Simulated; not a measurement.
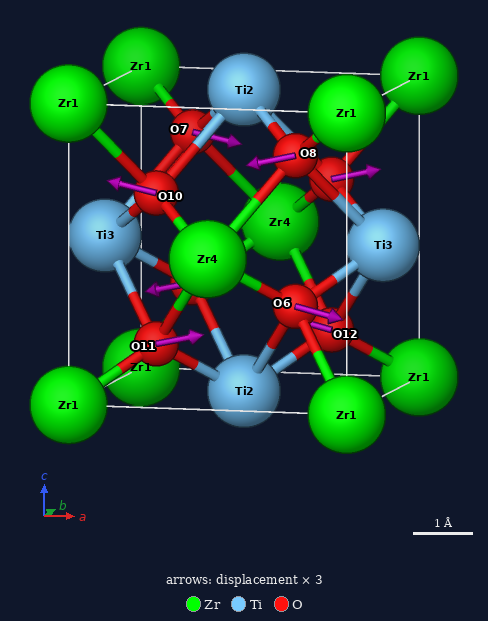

A relaxation of solid ZrTiO₄ (set up in Pban). The starting structure is drawn; purple arrows show the displacements (the part carried along by the change of the cell is left out), 3 times their true length.

A ball-and-stick model of the cell of the calculation, seen slightly off an axis.

Case: 2 of 4 Zr sites taken by Ti, cell and atoms relaxed.

Computed with DFT r2SCAN, scalar-relativistic, plane waves, PAW. Settings: plane-wave cutoff 500 eV; k-point mesh 6 × 6 × 6; occupations gaussian; smearing width 0.02 eV; no spin polarisation; cell and atoms relaxed; force threshold 0.015 eV/Å; at most 60 steps.

Question: What happened in the run?

Answer: The largest moves relative to the cell, 0.30 Å, are those of O atoms. Zr and Ti stay in place. The volume changes by −0.1 %, with a 4.927 → 5.091 Å (+3.3 %), b 4.927 → 4.879 Å (−1.0 %), c 5.215 → 5.091 Å (−2.4 %). Near-neighbour distances that change, for instance: O–Zr 1.978 → 2.201 Å, O–Zr 2.413 → 2.201 Å, O–Ti 2.413 → 2.536 Å, O–Ti 1.978 → 1.862 Å. Among the angles between lasting bonds that change: Zr–O–Ti 109.1° → 95.9°, Ti–O–Zr 109.1° → 120.2°, Ti–O–Zr 92.4° → 95.9°. The space group (tolerance 0.01 Å) goes from Pban (No. 50) to P4/nbm (No. 125). The energy falls by 134 meV per atom in 6 accepted moves (7 points after the start). Largest force component: 2.5 eV/Å at the start, 0.0019 eV/Å at the end. Pressure: 2.70 GPa at the start and 0.07 GPa at the end. The SCF was repeated once at an unchanged geometry on a basis and grid sized afresh for the cell, which shifted the energy by less than 0.05 meV per atom at most. Cost: 2.2 min on 2 threads of Intel(R) Xeon(R) 6975P-C (Granite Rapids), on a shared host, peak memory 1 GiB.
